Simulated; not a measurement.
Here is a crystal structure:

```xyz
6
Lattice="4.8019 0.0000 0.0000 0.0000 4.8019 0.0000 0.0000 0.0000 3.2343" Properties=species:S:1:pos:R:3 pbc="T T T"
F     1.4646    1.4646    0.0000
F     0.9364    3.8655    1.6171
F     3.3373    3.3373    0.0000
F     3.8655    0.9364    1.6171
V     0.0000    0.0000    0.0000
V     2.4010    2.4010    1.6171
```

Question: Describe what this structure looks like.

Answer: The formula is VF2. The symmetry is that of P4_2/mnm (No. 136), on a primitive tetragonal lattice. The prototype is rutile. One cell contains 2 V, 4 F, 6 atoms in all. The F atoms are each bonded to three V at 2.07 to 2.09 Å. About every V there are six F in a distorted octahedral arrangement at 2.07 to 2.09 Å. Some metal-metal contacts may not be counted. The bonds build a three-dimensional framework.

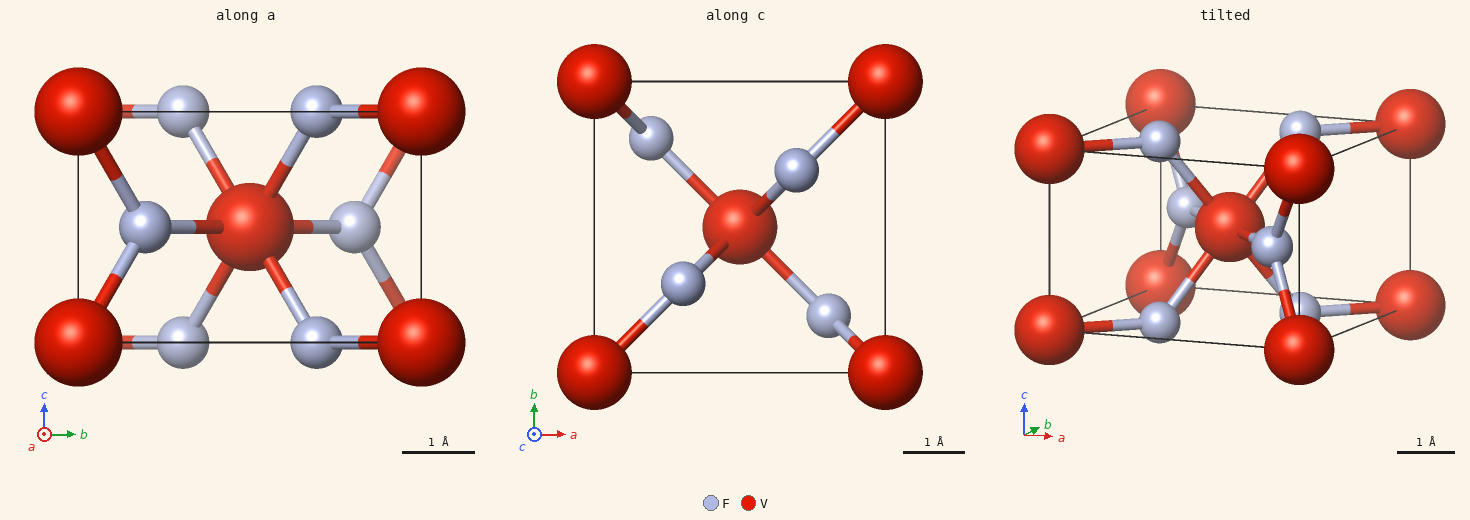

A ball-and-stick rendering, viewed along the a axis, along the c axis and slightly off an axis. The lines enclose the conventional unit cell; boundary atoms appear with their images. Colours: vanadium red, fluorine light blue.

Where the cell comes from: a structure as deposited in the Crystallography Open Database. No relaxation was applied. It went into a calculation with the program.

Run time: the run behind this (6 atoms in its input) took 34 s (wall time) on 2 threads (processor not recorded). The program was a development build.
